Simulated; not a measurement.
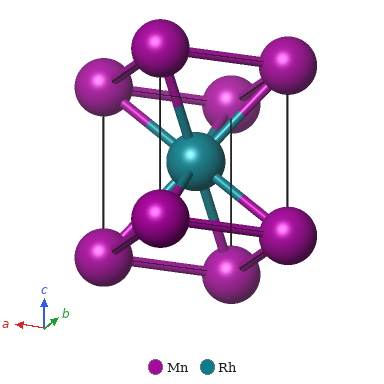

An orthographic ball-and-stick view of the structure, from a general direction. The wireframe shows the conventional unit cell.

Describe the arrangement of the atoms.

- The solid is MnRh.
- The symmetry is that of P4/mmm (No. 123), on a primitive tetragonal lattice.
- Prototype: CuAu (L1₀) type.
- With Z = 1, the cell contains 1 Mn, 1 Rh.
- Mn is coordinated by eight Rh and four Mn in a cuboctahedral arrangement. Rh is surrounded by eight Mn and four Rh in a cuboctahedral arrangement.
- The bonds build a three-dimensional framework.

The cell started as a structure as deposited in the Crystallography Open Database. Earlier steps of the study may have refined or changed the cell and positions. It was run through an electronic-structure code as a DFT input.

At this level of theory the cell isn't at rest (stretched, at -9 GPa), so its distances can differ from those at equilibrium, the more so the softer the solid.

Cost: the PBEsol single point behind this (2 atoms in its input) took 10 s of wall time on 4 threads of Arm Neoverse N1, with a peak memory of 0.46 GiB. The host was shared, and the program was a development build.
